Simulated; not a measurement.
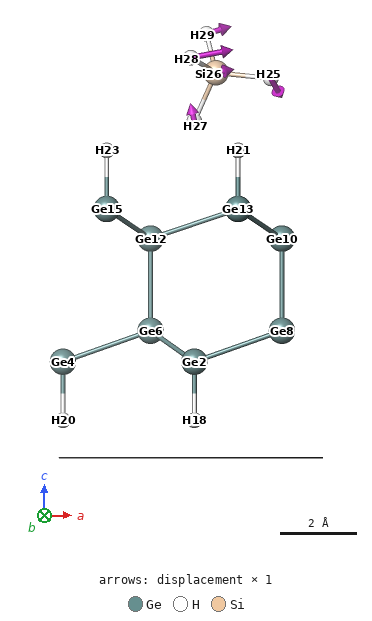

This is a constrained relaxation of a slab of composition SiGe$_{16}$H$_{12}$ (cut from the Fd-3m phase). The starting structure is drawn; purple arrows show the displacements, at their true length.

Style: ball-and-stick. Shown: the cell of the calculation, outlined in the plane, without the vacuum (origin shifted), along the b axis.

Case: 1 SiH4 a cell, tilted, over a hollow H-H-H site. The slab is the (1 1 1) face of Ge with SiH4 on it. 8 atoms are held fixed.

Computed with DFT PBE+D3(BJ), scalar-relativistic, plane waves, PAW. Set-up: plane-wave cutoff 420 eV; k-point mesh 3 × 3 × 1; occupations gaussian; smearing width 0.1 eV; no spin polarisation; dipole correction; atoms relaxed in a fixed cell; force threshold 0.04 eV/Å; at most 100 steps.

Question: Atoms of which element are displaced furthest, and by how much?

Answer: Hydrogen: up to 1.15 Å, against 0.54 Å for silicon.

Question: Describe the change and its energy.

Answer: Over 11 accepted moves (12 points after the start) the energy falls by 47.2 meV per cell of the calculation. Largest force component left free by the constraints: 0.22 eV/Å at the start, 0.039 eV/Å at the end. 1 step only repeated the SCF at the same geometry. The forces were under the threshold at step 3 (counted from 0), but the run went on from there. The atom that moves furthest is an H atom (1.15 Å at 79° to the normal (+c side)). By element the largest moves are H 1.15 Å, Si 0.54 Å, Ge 0.02 Å. The cell stays as it was. Near-neighbour distances that change, for instance: H–Si 1.480 → 1.496 Å, Ge–Ge 2.448 → 2.438 Å. Cost: 10 min on 4 threads of Arm Neoverse V1 (shared host), peak memory 4.3 GiB.

Limits of the set-up: the periodic images lie only 8.1 Å apart, so the values are limited by the cell's size.
